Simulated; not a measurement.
```
CELL_PARAMETERS angstrom
3.76093 0.00000 0.00000
0.00000 9.56195 0.00000
0.00000 0.00000 5.32429
ATOMIC_POSITIONS crystal
Y 0.00000 0.30225 0.25000
Y 0.50000 0.80225 0.25000
Y 0.00000 0.69775 0.75000
Y 0.50000 0.19775 0.75000
Al 0.00000 0.00000 0.00000
Al 0.50000 0.50000 0.00000
Al 0.00000 0.00000 0.50000
Al 0.50000 0.50000 0.50000
Si 0.00000 0.59823 0.25000
Si 0.50000 0.09823 0.25000
Si 0.00000 0.40177 0.75000
Si 0.50000 0.90177 0.75000
```

Space group Cmcm; computed pressure about 25 GPa in this cell.

Computed with an electronic-structure code, DFT PBEsol, scalar-relativistic, plane waves, PAW.

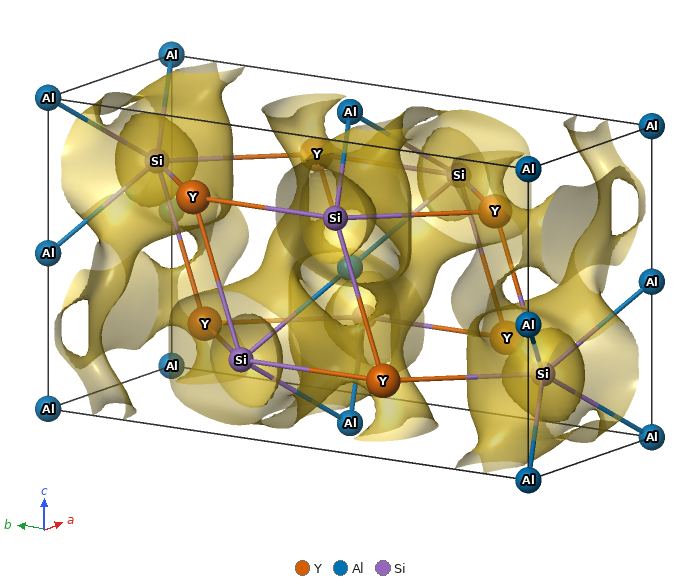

YAlSi. Isosurface of the ELF at 0.6 (yellow), seen at an oblique angle. Only the valence region is drawn (cores and ρ < 0.01 e/Å³ removed). Sticks mark near contacts.

In a PAW calculation such maps are meaningful between the atoms, not at the nuclei.

Question: Where are the electrons localised?

Answer: The ELF exceeds this value in sheets that run through the cell in two directions, counted in one cell of 12 atoms. Regions shared between cells count once. Profiles from the grid: Al–Si (2.49 Å): the ELF peaks at about 0.75 in the valence shell of Si, 1.1 Å from its nucleus, and is about 0.75 at the midpoint. Y–Si (2.71 Å): the ELF peaks at about 0.70 in the valence shell of Si, 0.9 Å from its nucleus, and is about 0.25 at the midpoint.

Question: Does the calculation give a band gap?

Answer: It has no gap at the Fermi level in this calculation.

The run behind this (6 atoms in its input) took 73 s of wall time on one thread of Arm Neoverse V2, with a peak memory of 0.59 GiB. Launch command: `dft run input.yaml --threads 1 --pin off --max-ram 2560MiB --backend cpu --events-out ev --progress --plain --runs-dir out`. The host was shared, so the time is rough. The program was a development build.
